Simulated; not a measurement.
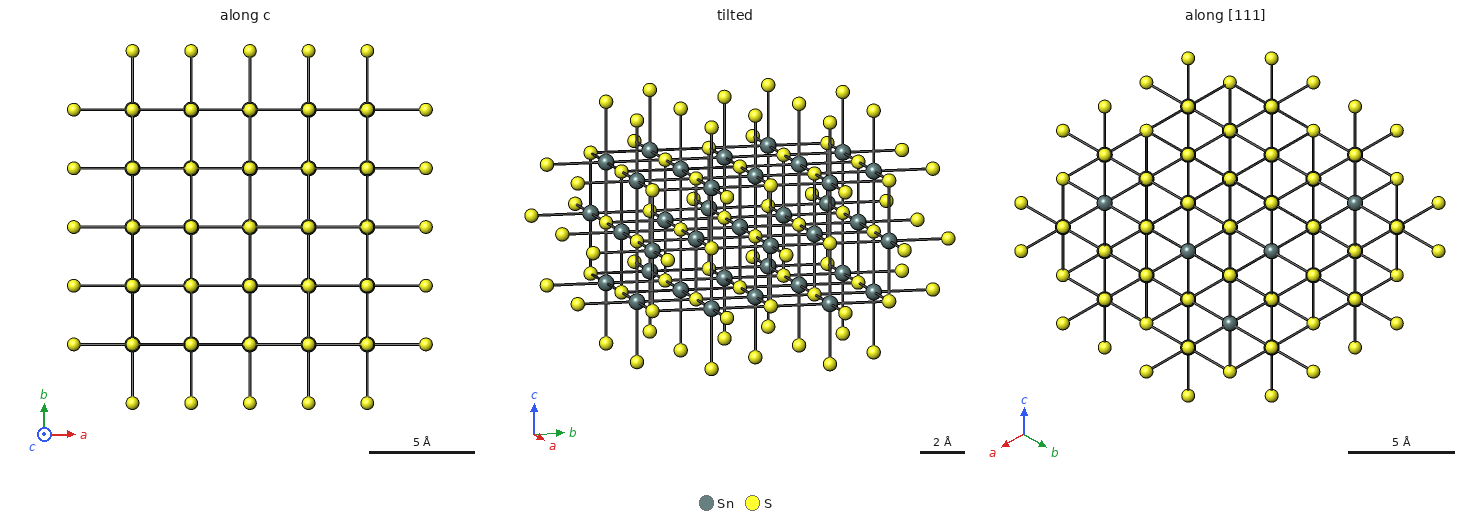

We look at a ball-and-stick model of the crystal along the c axis, slightly off an axis and along [111]. The structure is repeated 2×2×1 times; solid lines mark one conventional unit cell. A few atoms beyond the faces are included. Cell: a = 5.590 Å, b = 5.590 Å, c = 5.590 Å, α = 90.00°, β = 90.00°, γ = 90.00°.

- This is SnS.
- Its lattice is face-centred cubic, its space group Fm-3m (No. 225).
- Its structure type: rock salt (NaCl type).
- Counting shared atoms by their share gives 4 Sn, 4 S, or 8 atoms.
- Sn is surrounded by six S in an octahedral arrangement at about 2.8 Å. S is linked to six Sn in an octahedral arrangement at about 2.8 Å.
- The bonds build a three-dimensional framework.

The initial geometry was a structure based on an entry of the Crystallography Open Database. The cell was then strained or its atoms displaced on purpose. The program was used for an electronic-structure calculation on it.

At this level of theory the cell isn't at rest (compressed, at 7 GPa), so its distances can differ from those at equilibrium, the more so the softer the solid.

Timing: the PBE+D3(BJ) single point behind this (2 atoms in its input) took 0.77 s of wall time on one thread of Intel Xeon 6975P-C (Granite Rapids), with a peak memory of 0.33 GiB. The host was shared, so the time is rough. The program was a development build.
